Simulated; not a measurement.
# Calculations on ZnF$_{2}$

### Relaxation

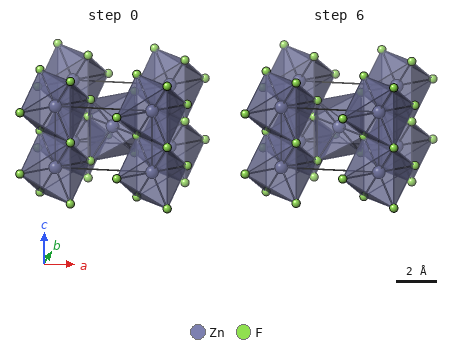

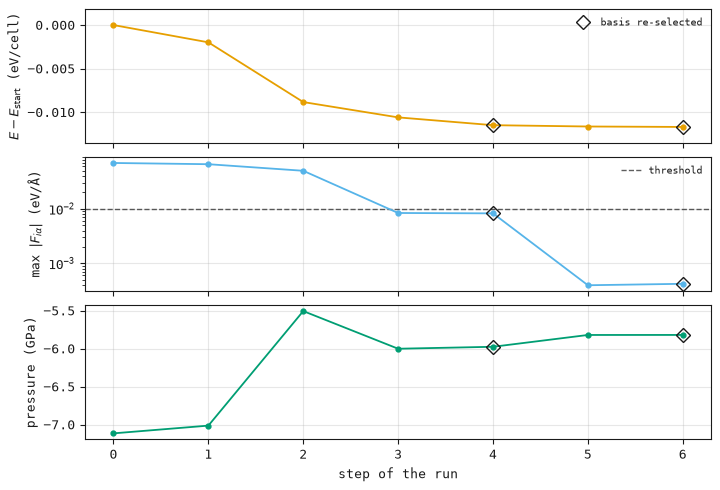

First and last geometry of a relaxation of a crystal of ZnF₂ (set up in P4_2/mnm), with the history of the run. Style: polyhedral. Shown: the cell of the calculation, slightly off an axis.

Case: volume × 1.10, shape and atoms relaxed.

Method: DFT PBE, scalar-relativistic, plane waves, PAW.

Input
```yaml
crystal:
  lattice:
    - [4.9938753191, 0.0, 0.0]
    - [0.0, 4.9938753191, 0.0]
    - [0.0, 0.0, 3.2271343233]
  atoms:
    - { symbol: Zn, position: [0.0, 0.0, 0.0] }
    - { symbol: Zn, position: [0.5, 0.5, 0.5] }
    - { symbol: F, position: [0.3080202303, 0.3080202303, 0.0] }
    - { symbol: F, position: [0.1919797697, 0.8080202303, 0.5] }
    - { symbol: F, position: [0.6919797697, 0.6919797697, 0.0] }
    - { symbol: F, position: [0.8080202303, 0.1919797697, 0.5] }
basis:
  ecutwfc: 420
kpoints:
  mp_grid: { grid: [6, 6, 8] }
hamiltonian:
  xc: pbe
scf:
  occupations: { method: gaussian, width: 0.02 }
output:
  forces: true
  stress: true
  eigenvalues: true
relax:
  adjacent_minimum: "off"
  f_tol: 0.01
  max_steps: 30
  cell: { stress_tol: 0.1, fix: [volume] }
```

Launched with:
```bash
dft run input.yaml --threads 1 --pin off --max-ram 2560MiB --backend cpu --events-out ev --progress --plain --runs-dir out
```

**What do the curves and the structures tell?**

It converged. Over 4 accepted moves (6 points after the start) the energy falls by 11.7 meV per cell of the calculation. The largest force component goes from 0.07 to 0.00042 eV/Å. Pressure: −7.12 GPa at the start and −5.82 GPa at the end. At 2 points the geometry stayed and the basis and grid were re-selected for the new cell (energy shift of 0.9 meV per cell of the calculation at most each time). The largest moves relative to the cell, 0.031 Å, are those of F3, F4, F5 and F6. F4 goes along [−1 1 0]. Zn stays in place. The drawn cell changes at constant volume: a = b 4.994 → 5.037 Å (+0.9 %), c 3.227 → 3.172 Å (−1.7 %). Near-neighbour distances that change, for instance: Zn1–F3 2.175 → 2.225 Å, Zn1–F4 2.108 → 2.074 Å. The space group stays P4_2/mnm (No. 136).

### Relaxation

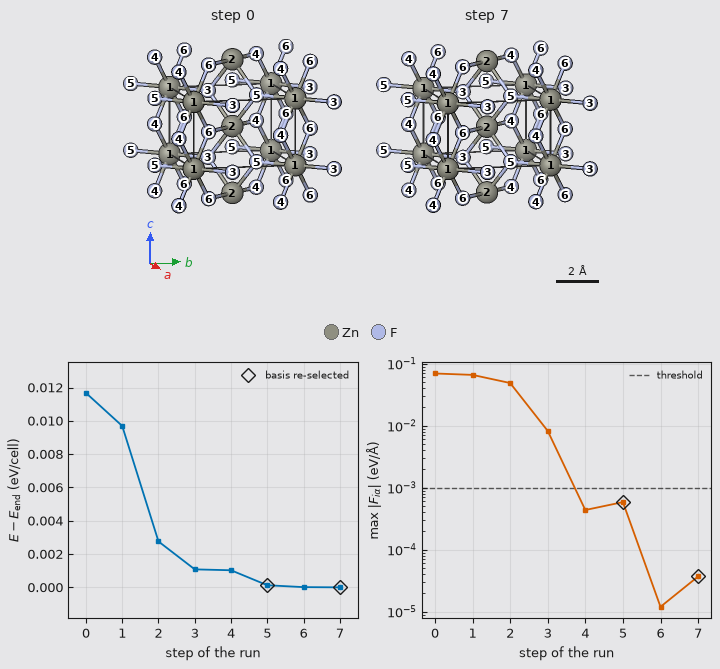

First and last geometry of a relaxation of solid ZnF2 (set up in P4_2/mnm), with the history of the run. A ball-and-stick model of the cell of the calculation, seen slightly off an axis.

Theory: DFT PBE, scalar-relativistic, plane waves, PAW; settings changed.

Input
```yaml
crystal:
  lattice:
    - [4.9938753191, 0.0, 0.0]
    - [0.0, 4.9938753191, 0.0]
    - [0.0, 0.0, 3.2271343233]
  atoms:
    - { symbol: Zn, position: [0.0, 0.0, 0.0] }
    - { symbol: Zn, position: [0.5, 0.5, 0.5] }
    - { symbol: F, position: [0.3080202303, 0.3080202303, 0.0] }
    - { symbol: F, position: [0.1919797697, 0.8080202303, 0.5] }
    - { symbol: F, position: [0.6919797697, 0.6919797697, 0.0] }
    - { symbol: F, position: [0.8080202303, 0.1919797697, 0.5] }
basis:
  ecutwfc: 420
kpoints:
  mp_grid: { grid: [6, 6, 8] }
hamiltonian:
  xc: pbe
scf:
  occupations: { method: gaussian, width: 0.02 }
  eigensolver: { kind: davidson }
output:
  forces: true
  eigenvalues: true
  stress: true
relax:
  adjacent_minimum: "off"
  f_tol: 0.001
  max_steps: 30
  cell: { stress_tol: 0.1, fix: [volume] }
  max_displacement: 0.1
```

Run as
```bash
dft run input.yaml --threads 1 --pin off --max-ram 2560MiB --backend cpu --events-out ev --progress --plain --runs-dir out
```

Q: Did the run converge, and what did it change?

A: It converged. Over 5 accepted moves (7 points after the start) the energy falls by 11.7 meV per cell of the calculation. Largest force component: 0.07 eV/Å at the start, under 0.0001 eV/Å at the end. The pressure goes from −7.12 to −5.82 GPa. The SCF was repeated twice at an unchanged geometry on a basis and grid sized afresh for the cell, which shifted the energy by 0.9 meV per cell of the calculation at most. The largest moves relative to the cell, 0.031 Å, are those of F3, F4, F5 and F6. F5 goes along [−1 −1 0]. Zn stays in place. The drawn cell changes at constant volume: a = b 4.994 → 5.037 Å (+0.9 %), c 3.227 → 3.172 Å (−1.7 %). Near-neighbour distances that change, for instance: Zn1–F3 2.175 → 2.225 Å, Zn1–F4 2.108 → 2.074 Å. The space group stays P4_2/mnm (No. 136).

### A change

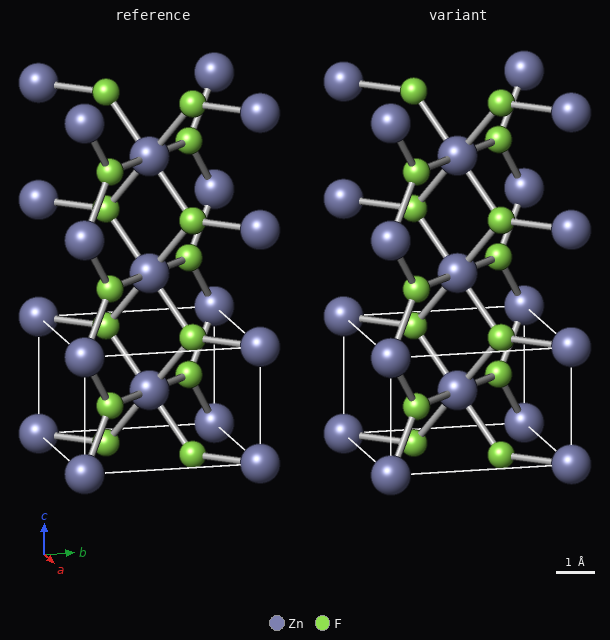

Left: a crystal of ZnF₂ (set up in P4_2/mnm). Right: the same structure after one change, at the same scale. The picture is a ball-and-stick view of the cell of the calculation, repeated 1 × 1 × 3 with one cell outlined, seen slightly off an axis.

Computed with DFT PBE, scalar-relativistic, plane waves, PAW. (plane-wave cutoff 420 eV; k-point mesh 6 × 6 × 8; occupations gaussian; smearing width 0.02 eV; no spin polarisation)

Which change leads from the left to the right?

The volume is changed by +6.0 %. The cell's shape and the atoms are relaxed at that volume.

How do the computed properties respond?

It costs 10.8 meV per atom. Pressure: 0.0 GPa before, −4.4 GPa after. Cell: a = b 4.800 → 4.933 Å (+2.8 %), c 3.175 → 3.188 Å (+0.4 %). Volume +6.0 %. The largest moves relative to the cell, 0.025 Å, are those of F atoms. Zn stays in place. Near-neighbour distances before and after: F–Zn 2.069 → 2.082 to 2.149 Å. The space group stays P4_2/mnm (No. 136).

Timing: 3 of the runs behind this (inputs of 6 atoms) took 35 to 67 s of wall time each, on one thread of Intel Xeon Platinum 8488C (Sapphire Rapids). The hosts were shared, and the program was a development build.
